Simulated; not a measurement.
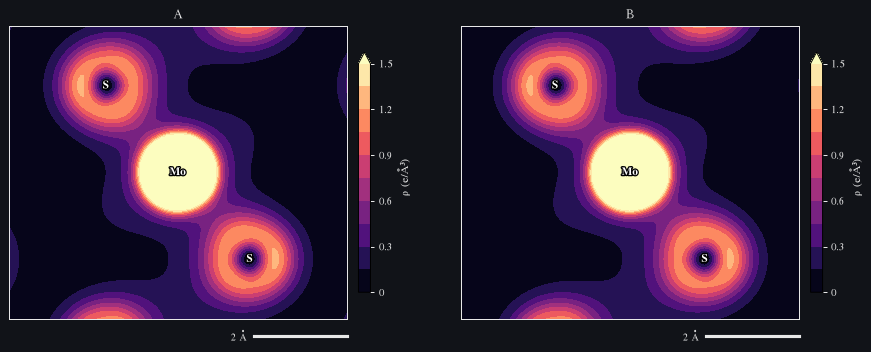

MoS2. The valence charge density (pseudo) of two cells that differ in size and shape, on the (110) plane of each (indices in the axes of the calculation cell), at one length scale and on one colour scale; one has 19.0 and the other 19.7 Å³ an atom.

Space group P-3m1; a structure from a database of computed crystals, not necessarily the ambient phase.

Method: Kohn-Sham DFT of a periodic cell, PBEsol, built-in PAW.

### Which is the denser cell? Describe the effect of the change.

Panel A is the smaller cell, by 4 % in volume. From the larger cell to the smaller, Mo–S goes from 2.46 to 2.42 Å, and the density at its midpoint from 0.53 to 0.56 e/Å³; the pressure goes from −8 to −3.4 GPa.

Of two timed runs behind this (PBEsol band structure; inputs of 3 atoms), the shorter took 2.7 s of wall time and the longer 2.8 s, on 2 threads of Arm Neoverse V2. The hosts were shared, so the times are rough. The program was a development build.
